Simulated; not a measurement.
Consider Bi.

Space group P2/m; the calculation finds a residual pressure of about 2 GPa at this fixed cell. Spin-orbit coupling, left out here, splits and shifts the levels of such heavy elements, by tenths of an eV up to several eV. The cell comes from a database of computed structures, not from a measurement.

```
CELL_PARAMETERS angstrom
3.23838 0.00000 0.00000
0.00000 3.22164 0.00000
-0.08045 0.00000 6.44389
ATOMIC_POSITIONS crystal
Bi 0.45575 0.00000 0.25042
Bi 0.54425 0.00000 0.74958
```

The calculation used DFT PBE, scalar-relativistic, plane waves, PAW.

> What makes up the frontier states of this crystal?

The calculation finds no gap at the Fermi level.
The states at the Fermi level: Bi 6p (90 %) by Löwdin projection on a minimal orbital set.

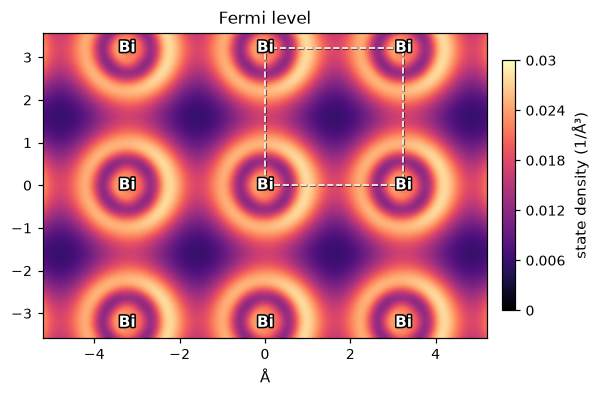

Computed densities of these states (window −0.25 to +0.25 eV about the Fermi level) on the (001) plane of the conventional cell.

In a PAW calculation such maps are meaningful between the atoms, not at the nuclei.

Of two timed runs behind this (inputs of 2 atoms), the shorter needed 28 s of wall time and the longer 43 s, on one thread of Arm Neoverse N1. Launch command: `dft run input.yaml --threads 1 --pin off --max-ram 2560MiB --backend cpu --events-out ev --progress --plain --runs-dir out`. The hosts were shared, and the program was a development build.
